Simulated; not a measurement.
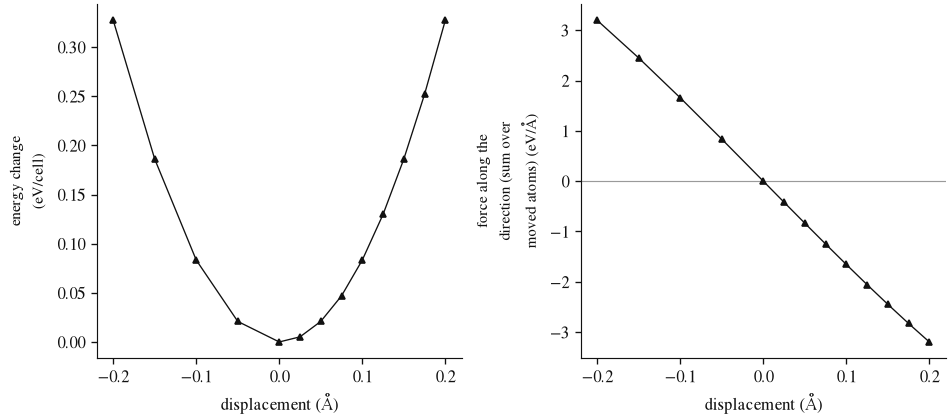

Plotted: energy change and force along the direction (sum over moved atoms) against displacement for PbO, space group P4/nmm (No. 129).

Cell as given: a = 3.974 Å, b = 3.974 Å, c = 5.022 Å, α = 90.00°, β = 90.00°, γ = 90.00°; 4 atoms.

Computed with an electronic-structure code: all atoms of one element of a crystal moved along a line, all else fixed, by plane-wave density functional theory with PAW datasets, free energies less that of the undisturbed cell; scalar-relativistic. Level: PBEsol, no spin polarisation.

- wave cutoff: 420 eV
- k mesh: 8×8×6
- occupations: Gaussian
- smearing width: 0.05 eV
- k shift: (0, 0, 0) (mesh steps)
- start: as given
- moved element: O
- direction: (0, 0, 1) (Cartesian unit vector)

The points at displacement −0.15, −0.05, 0.1 and 0.2 follow from computed ones by symmetry.

Tabulate the plotted points.

```tsv
displacement (Å)	energy change (eV/cell)	force along the direction (sum over moved atoms) (eV/Å)
-0.200	0.3272	3.20
-0.150	0.1860	2.45
-0.100	0.0833	1.66
-0.050	0.0209	0.83
0.000	0.0000	0.00
0.025	0.0052	-0.42
0.050	0.0209	-0.83
0.075	0.0469	-1.25
0.100	0.0833	-1.66
0.125	0.1297	-2.06
0.150	0.1860	-2.45
0.175	0.2519	-2.83
0.200	0.3272	-3.20
```

Caveats: reference crystal is not relaxed.

Cost: 9 of the runs behind this (PBEsol single point; inputs of 4 atoms) took 7.5 to 17 s of wall time each (median 12 s), on one thread of Arm Neoverse V1. Launch command: `dft run input.yaml --threads 1 --pin off --max-ram 2560MiB --backend cpu --events-out ev --progress --plain --runs-dir out`. The hosts were shared with other jobs. The program was a development build.
